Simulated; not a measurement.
# Run report: C, geometry relaxation (part 2 of 3)

Continued. System: C (slab, 11 atoms in the cell). Method: DFT PBEsol, scalar-relativistic, plane waves, PAW, spin-polarised; cutoff 420 eV, 12×12×1 k-mesh, Gaussian smearing of 0.05 eV, collinear spins. The structure derives from an entry of the Crystallography Open Database. The input holds or restrains some coordinates. It belongs to a series of runs on one base structure; here: C put at a top C site.

Geometry of the input (Å; fractional positions):
```
2.4988  0.0000  0.0000
-1.2494  2.1640  0.0000
0.0000  0.0000  27.8443
C  0.3333  0.6667  0.3053
C  0.6667  0.3333  0.3240
C  0.6667  0.3333  0.3800
C  0.3333  0.6667  0.3988
C  0.3333  0.6667  0.4547
C  0.6667  0.3333  0.4675
C  0.6667  0.3333  0.5764
C  0.3333  0.6667  0.5767
C  0.3333  0.6667  0.7160
C  0.6667  0.3333  0.7160
C  0.6667  0.3333  0.7706
```

The program's output, continued
```
SCF iter   1: F=—  HF=-2703.778989 eV  |F-HF|=—  |Δ(HF+E_count)|=         —  Δρ=1.17e-2 (↑1.16e-2 ↓1.17e-2)  dr2=7.57e-1  dr2_m=2.79e-3  M=0.023 μB ∫|m|=1.777 μB  β_m=1.20  ethr=1.71e-3  p=-0.030 e·Å  D=-3.60e-2 V/Å  ΔV_dip=1.00 eV  dr2_dipole=1.97e-3  V_vac-E_F(+/−)=6.36/5.36 eV  ⟨swp⟩=1.0  Hψ=6521  notcnv=0  defer=102
efield: sawtooth ramp at fractional position 0.0180 (handed on by an earlier solve), width 0.0400; the density the first Hamiltonian is built on has a dipole p = -0.030 e·Å; the dipole correction subtracts the counter field D = -3.60e-2 V/Å, which shifts the + side's vacuum level by +1.00 eV against the − side's; the planar-averaged density in the ramp window peaks in size at 5.3e-7 e/Å³
preconditioner: auto → Resta (q_TF=auto, 2.223 Å⁻¹)  ε∞=2.8  [insulator: Δε(μ)=0.262 eV  Ē_g=14.950 eV  σ=0.050 eV  W_gap=0.63  n_scr=18 (ndim 8)  ℏωp=20.1 eV  f_vac=0.425  D(μ)=1.47/eV (n_scr^D=10)  ε∞_Penn≈2.8  vacuum switching on, ρ_ref=1.6e-2 e/Å³]
spin=Collinear: Resta preconditioning applied to the charge; magnetization (m = ρ↑ − ρ↓) channel mixes plain (no charge-response kernel on spin).
SCF iter   2: F=—  HF=-2703.641597 eV  |F-HF|=—  |Δ(HF+E_count)|=   1.37e-1  Δρ=7.52e-3 (↑7.50e-3 ↓7.52e-3)  dr2=2.24e-1  dr2_m=9.60e-5  M=0.018 μB ∫|m|=1.769 μB  β_m=1.20  ethr=1.71e-3  p=-0.036 e·Å  D=-4.28e-2 V/Å  ΔV_dip=1.19 eV  dr2_dipole=1.57e-4  V_vac-E_F(+/−)=6.21/5.02 eV  ⟨swp⟩=2.1  Hψ=1603  notcnv=0  defer=102  κ⁻¹=1.0e0(r=1)
density mixer auto → broyden: gapped, with many states about μ (density of states about μ 0.56 of a free-electron gas's, 18 screened modes)
SCF iter   3: F=—  HF=-2703.597770 eV  |F-HF|=—  |Δ(HF+E_count)|=   4.38e-2  Δρ=4.63e-3 (↑4.52e-3 ↓4.63e-3)  dr2=1.82e-1  dr2_m=5.29e-4  M=-0.029 μB ∫|m|=1.732 μB  β_m=0.30  ethr=5.08e-4  p=-0.037 e·Å  D=-4.49e-2 V/Å  ΔV_dip=1.25 eV  dr2_dipole=3.08e-2  V_vac-E_F(+/−)=6.29/5.04 eV  ⟨swp⟩=2.2  Hψ=2094  notcnv=0  defer=216  κ⁻¹=8.1e-1(r=2)
SCF iter   4: F=—  HF=-2703.585983 eV  |F-HF|=—  |Δ(HF+E_count)|=   1.18e-2  Δρ=3.38e-3 (↑3.38e-3 ↓3.26e-3)  dr2=4.31e-2  dr2_m=1.49e-4  M=0.007 μB ∫|m|=1.769 μB  β_m=0.30  ethr=4.14e-4  p=-0.023 e·Å  D=-2.80e-2 V/Å  ΔV_dip=0.78 eV  dr2_dipole=1.05e-2  V_vac-E_F(+/−)=6.22/5.44 eV  ⟨swp⟩=1.6  Hψ=1105  notcnv=0  defer=222  κ⁻¹=8.9e-2(r=3)
SCF iter   5: F=—  HF=-2703.579116 eV  |F-HF|=—  |Δ(HF+E_count)|=   6.87e-3  Δρ=1.62e-3 (↑1.62e-3 ↓1.59e-3)  dr2=9.57e-3  dr2_m=1.28e-4  M=0.011 μB ∫|m|=1.761 μB  β_m=0.30  ethr=9.80e-5  p=-0.031 e·Å  D=-3.76e-2 V/Å  ΔV_dip=1.05 eV  dr2_dipole=1.14e-3  V_vac-E_F(+/−)=6.24/5.19 eV  ⟨swp⟩=2.1  Hψ=2071  notcnv=0  defer=239  κ⁻¹=4.9e-2(r=4)
SCF iter   6: F=—  HF=-2703.578422 eV  |F-HF|=—  |Δ(HF+E_count)|=   6.93e-4  Δρ=7.47e-4 (↑7.47e-4 ↓7.36e-4)  dr2=2.03e-3  dr2_m=8.03e-5  M=0.010 μB ∫|m|=1.762 μB  β_m=0.30  ethr=2.18e-5  p=-0.027 e·Å  D=-3.28e-2 V/Å  ΔV_dip=0.91 eV  dr2_dipole=1.28e-5  V_vac-E_F(+/−)=6.23/5.31 eV  ⟨swp⟩=2.0  Hψ=1482  notcnv=0  defer=239  κ⁻¹=1.0e-3(r=5)
SCF iter   7: F=—  HF=-2703.578444 eV  |F-HF|=—  |Δ(HF+E_count)|=   2.14e-5  Δρ=2.24e-4 (↑2.24e-4 ↓2.09e-4)  dr2=1.69e-4  dr2_m=8.86e-6  M=0.010 μB ∫|m|=1.762 μB  β_m=1.20  ethr=4.60e-6  p=-0.028 e·Å  D=-3.34e-2 V/Å  ΔV_dip=0.93 eV  dr2_dipole=5.87e-8  V_vac-E_F(+/−)=6.22/5.29 eV  ⟨swp⟩=2.1  Hψ=1609  notcnv=0  defer=239  κ⁻¹=2.2e-4(r=6)
SCF iter   8: F=-2703.578494 eV  HF=-2703.578482 eV  |F-HF|=1.22e-5  |Δ(HF+E_count)|=   3.83e-5  Δρ=7.75e-5 (↑7.75e-5 ↓7.66e-5)  dr2=3.23e-5  dr2_m=4.23e-7  M=0.008 μB ∫|m|=1.761 μB  ethr=2.27e-7  p=-0.028 e·Å  D=-3.33e-2 V/Å  ΔV_dip=0.93 eV  dr2_dipole=3.37e-7  V_vac-E_F(+/−)=6.21/5.29 eV  ⟨swp⟩=23.1  Hψ=15359  notcnv=0
SCF 2 converged in 8 iterations: F = -2703.578494 eV  dr2 = 3.23e-5
[... from here on the iterations of each SCF are left out, up to the last one ...]
relax step   2: F+E_penalty+E_count = -2703.57849431 eV  Δ(F+E_penalty+E_count) = -2.211e-1 eV  max|allowed force component| = 1.558e0 eV/Å  Δτ_max = 0.1937 Å  (8 SCF iters, dr2 threshold 1.00e-4 eV, accepted)
[... from here on the SCF iterations and repeated set-up lines of each step are left out, up to the last step ...]
SCF 3 converged in 9 iterations: F = -2703.699833 eV  dr2 = 3.32e-6
relax step   3: F+E_penalty+E_count = -2703.69983313 eV  Δ(F+E_penalty+E_count) = -1.213e-1 eV  max|allowed force component| = 3.290e-1 eV/Å  Δτ_max = 0.1919 Å  (9 SCF iters, dr2 threshold 1.00e-4 eV, accepted)
SCF 4 converged in 11 iterations: F = -2703.703852 eV  dr2 = 6.72e-8
relax step   4: F+E_penalty+E_count = -2703.70385188 eV  Δ(F+E_penalty+E_count) = -4.019e-3 eV  max|allowed force component| = 1.029e-1 eV/Å  Δτ_max = 0.1012 Å  (11 SCF iters, dr2 threshold 6.77e-6 eV, accepted)
SCF iter   1: F=—  HF=-2703.710166 eV  |F-HF|=—  |Δ(HF+E_count)|=         —  Δρ=2.08e-3 (↑2.08e-3 ↓2.01e-3)  dr2=1.91e-2  dr2_m=2.88e-4  M=-0.019 μB ∫|m|=1.769 μB  β_m=1.20  ethr=4.50e-4  p=-0.028 e·Å  D=-3.39e-2 V/Å  ΔV_dip=0.94 eV  dr2_dipole=1.90e-4  V_vac-E_F(+/−)=6.04/5.09 eV  ⟨swp⟩=3.1  Hψ=2923  notcnv=0  defer=235
efield: sawtooth ramp at fractional position 0.0180 (handed on by an earlier solve), width 0.0400; the density the first Hamiltonian is built on has a dipole p = -0.028 e·Å; the dipole correction subtracts the counter field D = -3.39e-2 V/Å, which shifts the + side's vacuum level by +0.94 eV against the − side's; the planar-averaged density in the ramp window peaks in size at 4.6e-7 e/Å³
preconditioner: auto → Resta (q_TF=auto, 2.223 Å⁻¹)  ε∞=2.8  [insulator: Δε(μ)=0.240 eV  Ē_g=14.879 eV  σ=0.050 eV  W_gap=0.74  n_scr=18 (ndim 8)  ℏωp=20.1 eV  f_vac=0.425  D(μ)=1.74/eV (n_scr^D=12)  ε∞_Penn≈2.8  vacuum switching on, ρ_ref=1.6e-2 e/Å³]
spin=Collinear: Resta preconditioning applied to the charge; magnetization (m = ρ↑ − ρ↓) channel mixes plain (no charge-response kernel on spin).
SCF iter   2: F=—  HF=-2703.706731 eV  |F-HF|=—  |Δ(HF+E_count)|=   3.43e-3  Δρ=1.30e-3 (↑1.30e-3 ↓1.29e-3)  dr2=5.57e-3  dr2_m=5.40e-6  M=-0.019 μB ∫|m|=1.767 μB  β_m=1.20  ethr=4.33e-5  p=-0.026 e·Å  D=-3.16e-2 V/Å  ΔV_dip=0.88 eV  dr2_dipole=1.31e-6  V_vac-E_F(+/−)=6.04/5.16 eV  ⟨swp⟩=2.0  Hψ=1849  notcnv=0  defer=240  κ⁻¹=1.0e0(r=1)
density mixer auto → broyden: gapped, with many states about μ (density of states about μ 0.57 of a free-electron gas's, 18 screened modes)
SCF iter   3: F=—  HF=-2703.705179 eV  |F-HF|=—  |Δ(HF+E_count)|=   1.55e-3  Δρ=5.52e-4 (↑5.49e-4 ↓5.52e-4)  dr2=8.81e-4  dr2_m=2.27e-6  M=-0.018 μB ∫|m|=1.767 μB  β_m=1.20  ethr=1.27e-5  p=-0.026 e·Å  D=-3.14e-2 V/Å  ΔV_dip=0.87 eV  dr2_dipole=3.41e-5  V_vac-E_F(+/−)=6.04/5.17 eV  ⟨swp⟩=2.0  Hψ=1634  notcnv=0  defer=240  κ⁻¹=8.1e-2(r=2)
SCF iter   4: F=—  HF=-2703.705019 eV  |F-HF|=—  |Δ(HF+E_count)|=   1.60e-4  Δρ=2.47e-4 (↑2.45e-4 ↓2.47e-4)  dr2=3.16e-4  dr2_m=4.58e-7  M=-0.019 μB ∫|m|=1.767 μB  β_m=1.20  ethr=2.00e-6  p=-0.027 e·Å  D=-3.28e-2 V/Å  ΔV_dip=0.91 eV  dr2_dipole=7.61e-8  V_vac-E_F(+/−)=6.05/5.14 eV  ⟨swp⟩=2.0  Hψ=1494  notcnv=0  defer=240  κ⁻¹=6.4e-2(r=3)
SCF iter   5: F=—  HF=-2703.704990 eV  |F-HF|=—  |Δ(HF+E_count)|=   2.96e-5  Δρ=1.01e-4 (↑1.01e-4 ↓9.74e-5)  dr2=4.70e-5  dr2_m=3.59e-7  M=-0.019 μB ∫|m|=1.766 μB  β_m=1.20  ethr=7.18e-7  p=-0.028 e·Å  D=-3.33e-2 V/Å  ΔV_dip=0.93 eV  dr2_dipole=4.34e-7  V_vac-E_F(+/−)=6.05/5.12 eV  ⟨swp⟩=1.8  Hψ=1164  notcnv=0  defer=240  κ⁻¹=3.4e-3(r=4)
SCF iter   6: F=—  HF=-2703.704988 eV  |F-HF|=—  |Δ(HF+E_count)|=   2.07e-6  Δρ=3.97e-5 (↑3.77e-5 ↓3.97e-5)  dr2=9.75e-6  dr2_m=9.25e-8  M=-0.019 μB ∫|m|=1.766 μB  β_m=1.20  ethr=1.07e-7  p=-0.028 e·Å  D=-3.36e-2 V/Å  ΔV_dip=0.93 eV  dr2_dipole=1.02e-6  V_vac-E_F(+/−)=6.05/5.11 eV  ⟨swp⟩=2.1  Hψ=1595  notcnv=0  defer=240  κ⁻¹=1.0e-3(r=5)
SCF iter   7: F=—  HF=-2703.704988 eV  |F-HF|=—  |Δ(HF+E_count)|=   1.18e-7  Δρ=1.70e-5 (↑1.58e-5 ↓1.70e-5)  dr2=2.36e-6  dr2_m=1.94e-8  M=-0.019 μB ∫|m|=1.767 μB  β_m=1.20  ethr=2.21e-8  p=-0.028 e·Å  D=-3.34e-2 V/Å  ΔV_dip=0.93 eV  dr2_dipole=5.84e-7  V_vac-E_F(+/−)=6.05/5.12 eV  ⟨swp⟩=2.0  Hψ=1627  notcnv=0  defer=240  κ⁻¹=9.2e-4(r=6)
SCF iter   8: F=—  HF=-2703.704988 eV  |F-HF|=—  |Δ(HF+E_count)|=   2.03e-7  Δρ=1.03e-5 (↑9.78e-6 ↓1.03e-5)  dr2=4.80e-7  dr2_m=4.63e-9  M=-0.019 μB ∫|m|=1.767 μB  β_m=1.20  ethr=5.36e-9  p=-0.028 e·Å  D=-3.34e-2 V/Å  ΔV_dip=0.93 eV  dr2_dipole=6.84e-9  V_vac-E_F(+/−)=6.05/5.12 eV  ⟨swp⟩=2.0  Hψ=1490  notcnv=0  defer=240  κ⁻¹=4.8e-5(r=7)
SCF iter   9: F=—  HF=-2703.704988 eV  |F-HF|=—  |Δ(HF+E_count)|=   2.50e-7  Δρ=6.48e-6 (↑6.48e-6 ↓6.29e-6)  dr2=1.59e-7  dr2_m=7.48e-10  M=-0.019 μB ∫|m|=1.767 μB  β_m=1.20  ethr=1.09e-9  p=-0.028 e·Å  D=-3.34e-2 V/Å  ΔV_dip=0.93 eV  dr2_dipole=8.94e-10  V_vac-E_F(+/−)=6.05/5.12 eV  ⟨swp⟩=2.2  Hψ=1642  notcnv=0  defer=240  κ⁻¹=7.6e-6(r=8)
iter 10 did not close the SCF: its close was put off until two iterations running show no level that it waits for move by more than its bar (scf_convergence_deferred on its scf_iter line)
SCF iter  10: F=-2703.704988 eV  HF=-2703.704988 eV  |F-HF|=2.48e-8  |Δ(HF+E_count)|=   1.64e-7  Δρ=2.44e-6 (↑2.44e-6 ↓2.40e-6)  dr2=1.88e-8  dr2_m=2.56e-10  M=-0.019 μB ∫|m|=1.767 μB  β_m=1.20  ethr=2.27e-10  p=-0.028 e·Å  D=-3.34e-2 V/Å  ΔV_dip=0.93 eV  dr2_dipole=4.32e-11  V_vac-E_F(+/−)=6.05/5.12 eV  ⟨swp⟩=20.2  Hψ=11586  notcnv=0  κ⁻¹=3.7e-6(r=8)
iter 11 did not close the SCF: its close was put off until two iterations running show no level that it waits for move by more than its bar (scf_convergence_deferred on its scf_iter line)
SCF iter  11: F=-2703.704988 eV  HF=-2703.704988 eV  |F-HF|=5.02e-9  |Δ(HF+E_count)|=   2.34e-8  Δρ=1.18e-6 (↑1.18e-6 ↓1.15e-6)  dr2=4.53e-9  dr2_m=4.67e-11  M=-0.019 μB ∫|m|=1.767 μB  β_m=1.20  ethr=4.28e-11  p=-0.028 e·Å  D=-3.34e-2 V/Å  ΔV_dip=0.93 eV  dr2_dipole=8.71e-11  V_vac-E_F(+/−)=6.05/5.12 eV  ⟨swp⟩=8.1  Hψ=8238  notcnv=0  κ⁻¹=5.5e-6(r=8)
SCF iter  12: F=-2703.704988 eV  HF=-2703.704988 eV  |F-HF|=1.07e-9  |Δ(HF+E_count)|=   5.06e-9  Δρ=5.81e-7 (↑5.81e-7 ↓5.60e-7)  dr2=9.40e-10  dr2_m=1.20e-11  M=-0.019 μB ∫|m|=1.767 μB  ethr=1.03e-11  p=-0.028 e·Å  D=-3.34e-2 V/Å  ΔV_dip=0.93 eV  dr2_dipole=1.73e-11  V_vac-E_F(+/−)=6.05/5.12 eV  ⟨swp⟩=7.1  Hψ=7701  notcnv=0
SCF 5 converged in 12 iterations: F = -2703.704988 eV  dr2 = 9.40e-10
relax step   5: F+E_penalty+E_count = -2703.70498832 eV  Δ(F+E_penalty+E_count) = -1.136e-3 eV  max|allowed force component| = 8.918e-3 eV/Å  Δτ_max = 0.0324 Å  (12 SCF iters, accepted)
```

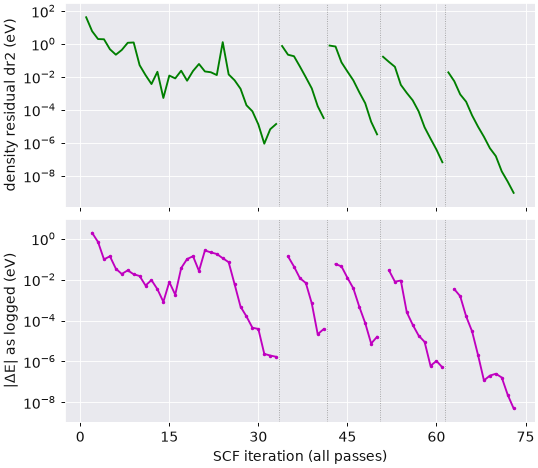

Convergence of the self-consistent field: density residual dr2 and size of the energy change against the SCF iteration. The dotted lines part the SCF passes of the relaxation: geometry steps, rejected trials and re-solves on a re-selected basis. The 5 passes take 8 to 33 iterations each, 73 in all.

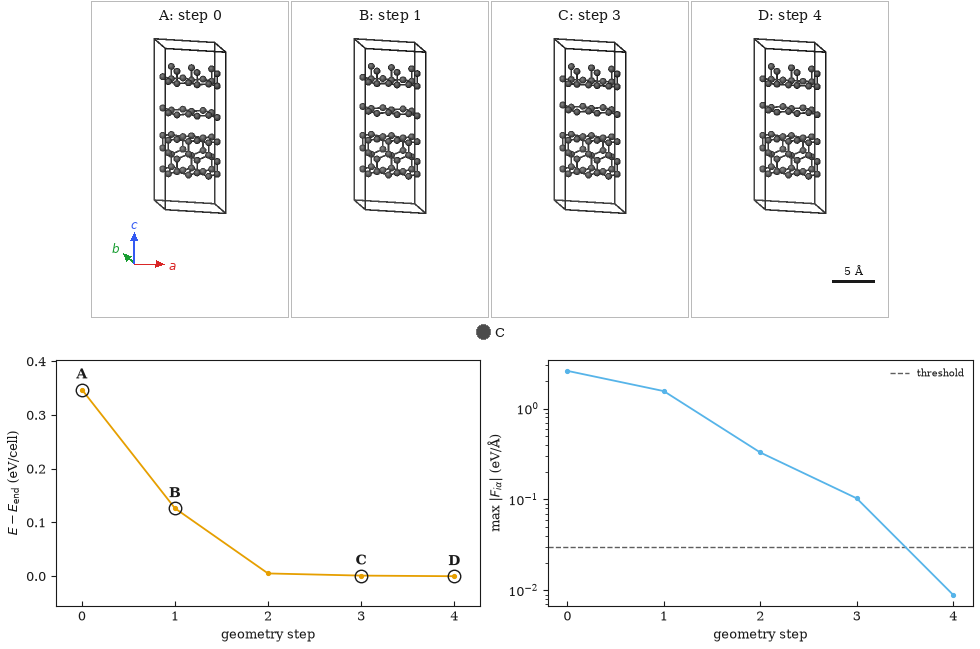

Frames of the restrained relaxation (ball-and-stick view of the 3 × 2 repeat of the cell, with the vacuum cut short, seen slightly off an axis) above the curves, on which the letters mark them (the first geometry is step 0 here and step 1 in the log).

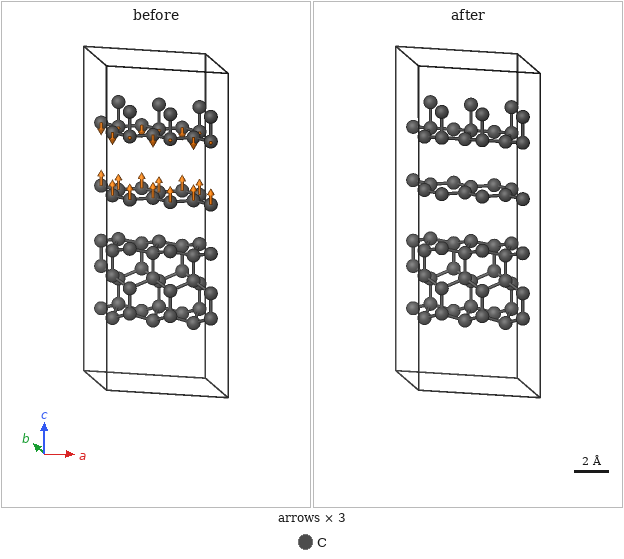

Before (left) and after (right) the restrained relaxation, at one scale (ball-and-stick view of the 3 × 2 repeat of the cell, with the vacuum cut short, seen slightly off an axis). The orange arrows give the displacements, magnified 3 times. The largest moves, 0.34 Å, are those of C7 and C8. The cell doesn't change. Among the contacts that change: C10–C11 1.520 → 1.590 Å, C9–C10 1.443 → 1.455 Å, C5–C6 1.486 → 1.495 Å. Among the angles that change: C9–C10–C11 90.0° → 97.3°. Over 4 geometry steps the energy falls by 0.348 eV per cell of the calculation. Largest force component left free by the constraints: 2.6 eV/Å at the start, 0.0089 eV/Å at the end. (Atoms are counted from 1 in the order of the input.)

```
WARN: The output density's exchange-correlation potential varies sharply where the density is thin. Do not read a vacuum level from v_tot or v_xc, or from such a field of the output density. On a cell that repeats whose density bears no net charge and no dipole along the vacuum's axis use v_es (v_loc + v_h of the components); under efield.dipole_correction with no amplitude use v_es + v_field, which holds any external_charges[].barrier, or the levels of the report's work_function block, which leave it out; under a non-zero efield.amplitude the vacuum is tilted and has no level; on a cell that repeats and bears such a dipole with no correction it is tilted too, and efield.dipole_correction with no amplitude gives each side of its ramp a level where efield: is served; in a cell that repeats whose density bears a net charge (total_charge, or a fill off its count) it is curved and has none; of a slab under crystal.periodic whose density bears no net charge use v_es, which has a level on each side, short of where the two are joined; of another it falls or rises all the way out and has none; of a slab beside external_charges read slab_vacuum_level instead, which it has where they leave it neutral. The grid or the basis barely resolves most such structure, and the values can differ between equally converged runs; as a rule a tighter scf.convergence.dr2_threshold does not remove it. Where the density itself ripples (under the LDA too) a higher basis.ecutwfc lessens it. The files hold the spikes' plane waves up to the density's cutoff. Files: v_tot_of_output_density and the like, and their columns of v_z.tsv (output.write_potential); v_xc_of_output_density and the like, and their columns of v_comp_z.tsv (output.write_potential_components). Measured: with its Gaussian average of σ = 0.25 Å subtracted twice, the exchange-correlation potential is over 0.1 eV at 2586 of the grid points where the equally averaged density (valence and model cores) is under 1e-3 e/Å³, and 1.34 eV at the most among them, at an averaged density of 6.5e-7 e/Å³. The input density's (outcome.potential() and, of a run that writes arrays, v_tot and v_xc) is over 0.1 eV, so measured, at 2579 points of its own thin density, 1.32 eV at the most. See output.write_potential in the manual, Limitations
SCF converged after 12 iterations
Stability not checked: this state was not tested for a lower state beside it, because the mixer in use, unlike msr1, does not test its closes by its own steps (another_mixer; see scf.mixing.algorithm and scf.lower_state_search)
Magnetization: -0.0191 μB (21.9905 up, 22.0095 down)
Absolute magnetization: 1.7665 μB (∫|ρ↑−ρ↓|, with the PAW one-centre terms)
Spin contamination: 0.8020 ħ² per cell (⟨S²⟩ above its minimum at these occupations)
Per-site moments (μB) at R_I (Å): [(-0.3379294648053719, 0.6329536538875334), (0.009832213065219812, 0.6329536538875334), (-0.04609937275005323, 0.6329536538875334), (0.05986588855671545, 0.6329536538875334), (-0.019090506280401338, 0.6164949355727797), (0.31770539406955656, 0.6164949355727797), (-0.00022496878725198323, 0.5951124562966453), (0.007115671710020272, 0.5951124562966453), (-0.0031649928946516186, 0.6000212643084549), (0.0001824457822019125, 0.6000212643084549), (-0.00444954992154449, 0.6559717910773978)]
Free energy (F): -2703.704988 eV
Harris-Foulkes:  -2703.704988 eV  (|F-HF|=1.07e-9)
Internal energy: -2703.702915 eV  (E = F + TS)
E sigma→0 (E₀):  -2703.703952 eV
Entropy (-TS):   -0.002073 eV (-0.188 meV/atom)
Fermi energy:    2.696398 eV
Dipole field:    D = -0.033436 V/Å  (p = -0.027822 e·Å, saw-weighted, corrected)
Work function:   Φ+ = 6.0496 eV   Φ− = 5.1186 eV
Levels:          The Fermi level and band energies are counted from a zero that moves with the ramp; work functions are not
```

Timing: the PBEsol relaxation behind this (11 atoms in its input) needed 2.1 min on 2 threads of AMD EPYC 7R43 (Zen 3), with a peak memory of 0.51 GiB. Command: `dft run input.yaml --threads 2 --pin off --max-ram 5120MiB --backend cpu --events-out ev --progress --plain --runs-dir out`. The host was shared, and the program was a development build.
